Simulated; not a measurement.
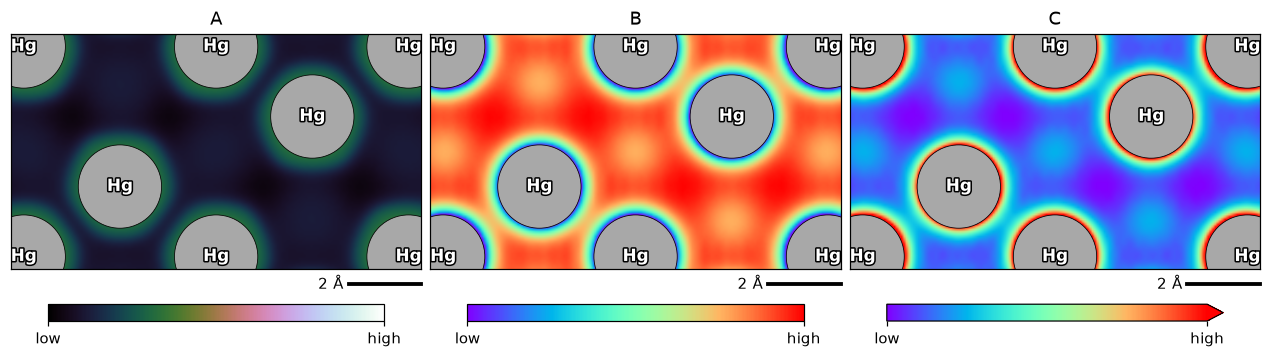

Hg: 3 fields on the (110) plane of the conventional cell, with unlabelled colour scales. Grey discs cover the atomic cores.

Space group P6₃/mmc; a cell that goes back to a database of computed crystals (as listed there, or changed since), not necessarily the ambient phase.

Method: DFT PBE+D3(BJ), scalar-relativistic, plane waves, PAW.

```
CELL_PARAMETERS angstrom
3.33750 0.00000 0.00000
-1.66875 2.89036 0.00000
0.00000 0.00000 10.58827
ATOMIC_POSITIONS crystal
Hg 0.00000 0.00000 0.00000
Hg 0.33333 0.66667 0.25000
Hg 0.00000 0.00000 0.50000
Hg 0.66667 0.33333 0.75000
```

Question: Match the panels to the quantities (electron localisation function, electrostatic potential energy of an electron and valence pseudo-density).

Answer: Panel A: electron localisation function. Panel B: electrostatic potential energy of an electron (low next to the atoms, rising into the space between them). Panel C: valence pseudo-density. From the grid: Hg–Hg (3.27 Å): ρ is about 0.14 e/Å³ halfway; the ELF is about 0.15 at the midpoint; no shared electron pair shows on this line.

Time and hardware: a run of the PBE+D3(BJ) cell relaxation behind this (4 atoms in its input) took 24 s (wall time) on one thread of Intel Xeon 6975P-C (Granite Rapids). Command: `dft run input.yaml --threads 1 --pin off --max-ram 2560MiB --backend cpu --events-out ev --progress --plain --runs-dir out`. The host was shared, so the time is rough. The program was a development build.
